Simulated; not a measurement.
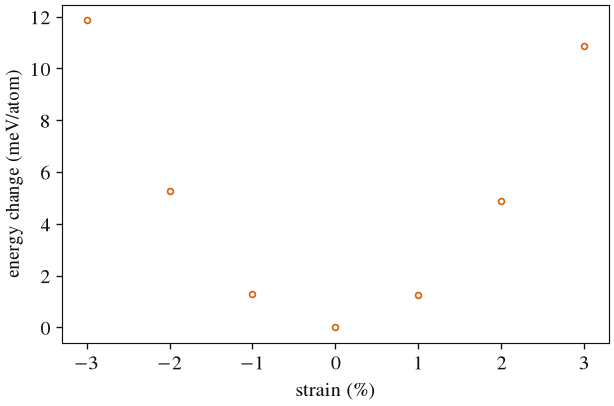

The figure shows the energy change against strain for NiPt, space group P4/mmm (No. 123).

The given structure:
```
CELL_PARAMETERS angstrom
2.68012 0.00000 0.00000
0.00000 2.68012 0.00000
0.00000 0.00000 3.57524
ATOMIC_POSITIONS crystal
Ni 0.50000 0.50000 0.50000
Pt 0.00000 0.00000 0.00000
```

Method: energy, stress and cell of a relaxed crystal along a series of strains, atoms and what the cell freedom names relaxed within the symmetry; stress is positive in compression; plane waves with PAW datasets, Γ-centred k mesh; energies extrapolated to zero smearing. Level: PBEsol, collinear spin. The state reached is ferromagnetic.

- wave cutoff: 420 eV
- k mesh: 16×16×12
- occupations: Gaussian
- smearing width: 0.1 eV
- strain kind: stretch along c with a and b held
- cell freedom: cell held, only c stretched

From this curve and the settings, what does the calculation give for the c/a, stress xx and stress zz at the same points?

The c/a rises from 1.2940 at strain −3 % to 1.3740 at 3 %. The stress xx falls from 6.57 GPa at strain −3 % to −5.36 GPa at 3 %, and changes sign near 0 %. The stress zz falls from 9.67 GPa at strain −3 % to −8.78 GPa at 3 %, and changes sign near 0 %.

```tsv
strain (%)	c/a	stress xx (GPa)	stress zz (GPa)
-3	1.2940	6.57	9.67
-2	1.3073	4.29	6.45
-1	1.3206	2.09	3.19
0	1.3340	0.01	0.01
1	1.3473	-1.93	-3.04
2	1.3607	-3.72	-5.98
3	1.3740	-5.36	-8.78
```

Time and hardware: 7 timed runs behind this (PBEsol single point; inputs of 2 atoms) needed 42 to 48 s of wall time each (median 46 s), on one thread (processor not recorded). Launch command of the longest: `dft run input.yaml --threads 1 --pin off --max-ram 1331MiB --backend cpu --events-out ev --progress --plain --runs-dir out`. The program was a development build.
